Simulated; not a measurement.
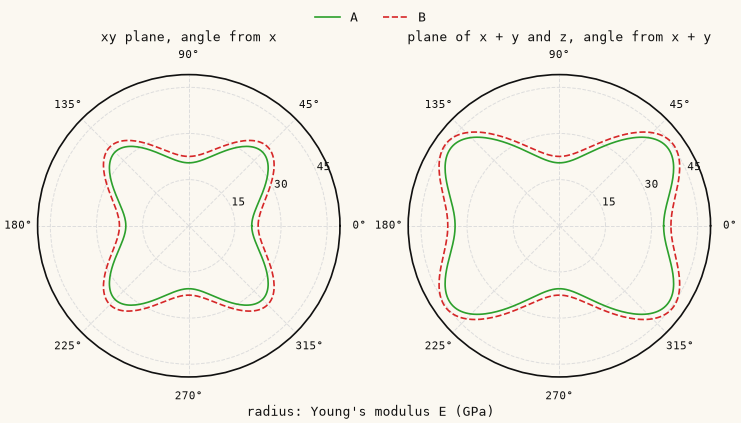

The figure compares two calculations of the directional Young's modulus. The first is for MgTe, space group F-43m (No. 216).

Starting cell:
```xyz
2
Lattice="0.0000 3.2320 3.2320 3.2320 0.0000 3.2320 3.2320 3.2320 0.0000" Properties=species:S:1:pos:R:3 pbc="T T T"
Te    1.6160    1.6160    1.6160
Mg    0.0000    0.0000    0.0000
```

Method: plane-wave DFT, no spin polarisation; elastic constants in Voigt order on the axes of the given cell. Level: PBEsol.

```json
{"setting": "k mesh", "value": "5×5×5"}
{"setting": "occupations", "value": "fixed"}
{"setting": "potentials", "value": "built-in PAW"}
{"setting": "wave cutoff", "value": "420 eV"}
{"setting": "density cutoff", "value": "1680 eV"}
{"setting": "program settings", "value": "xc grid level 2, xc grid task forces"}
```

In the second, the level changes from PBEsol to LDA, on the same cell.

> Which of A and B is the second calculation, and what did the change do?

B. The bulk modulus falls from 34.6 to 32.1 GPa (−7.2 %), the shear modulus rises from 12.0 to 13.1 GPa (+9.2 %), the least Young's modulus over all directions rises from 20.5 to 22.5 GPa (+10 %) and the largest rises from 43.4 to 45.5 GPa (+4.8 %).

Wall-clock times with 2 atoms in the input: PBEsol elastic-constant run, 11 s on 2 threads of Arm Neoverse V2; LDA elastic-constant run, 12 s on 2 threads of Arm Neoverse V1. The times give a sense of scale, and aren't a controlled comparison. The hosts were shared, so the times are rough. The program was a development build.
